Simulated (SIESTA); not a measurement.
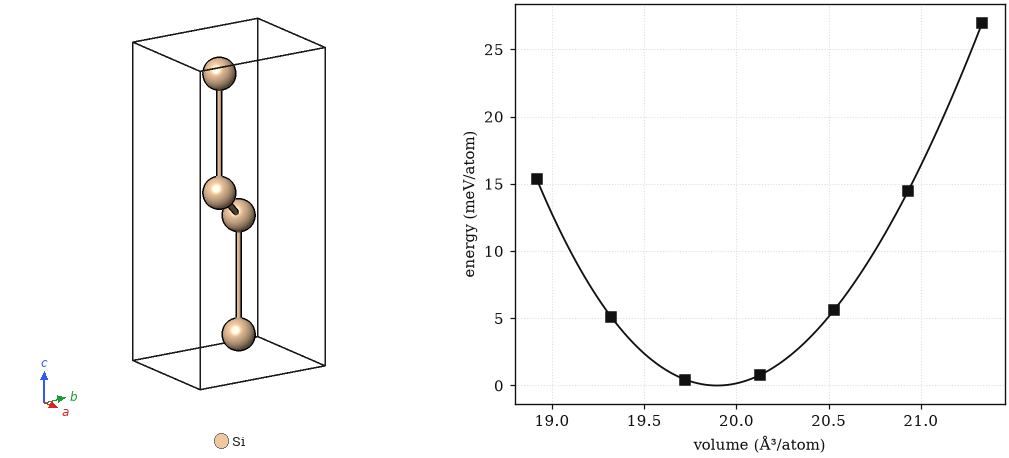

The picture above shows the energy against volume for Si, space group P6_3/mmc (No. 194). The conventional cell is drawn beside the plot.

The given structure:
```
CELL_PARAMETERS angstrom
3.83132 0.00000 0.00000
-1.91566 3.31802 0.00000
0.00000 0.00000 6.33262
ATOMIC_POSITIONS crystal
Si 0.66667 0.33333 0.93699
Si 0.33333 0.66667 0.43699
Si 0.66667 0.33333 0.56301
Si 0.33333 0.66667 0.06301
```

Calculation (SIESTA 5.4.2): DFT in numerical atomic orbitals with pseudopotentials, no spin polarisation; energies at scaled volumes of the given cell, shape and fractions fixed, counted from the fit's minimum, third-order Birch-Murnaghan fit. Level: LDA.

- k mesh: 8×8×4
- occupations: Fermi–Dirac
- smearing width: 0.05 eV
- potentials: PseudoDojo 0.4 standard, converted to PSML, two zetas on semicore shells
- program settings: basis DZP, mesh cutoff 500 Ry

This calculation gives: equilibrium volume 19.89 Å³/atom and bulk modulus 93.8 GPa.

Now the level changes from LDA to PBEsol. How do these quantities change?

The equilibrium volume rises from 19.89 to 20.30 Å³/atom (+2.1 %) and the bulk modulus falls from 93.8 to 91.5 GPa (−2.5 %).

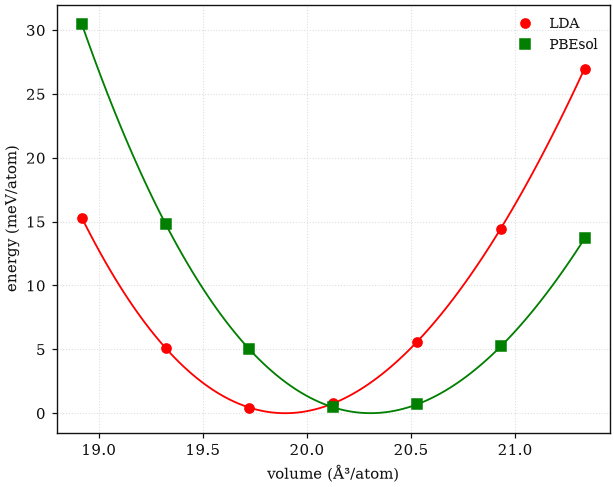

The two results together.

For both, limits of the calculation: mulliken charges of long orbitals; the atomic fractions, and in a volume scan the shape, are frozen while scaling, which makes layered, chain and framework solids too stiff.

V0 and the bulk modulus come from third-order Birch–Murnaghan fits.

Wall-clock times with 4 atoms in the input: LDA single point (7 runs), 43 to 53 s each; PBEsol single point (7 runs), 44 to 54 s each; LDA equation of state, 5.6 min; PBEsol equation of state, 5.7 min. They ran on one thread of Arm Neoverse V1. The times give a sense of scale, and aren't a controlled comparison. The hosts were shared, so the times are rough.
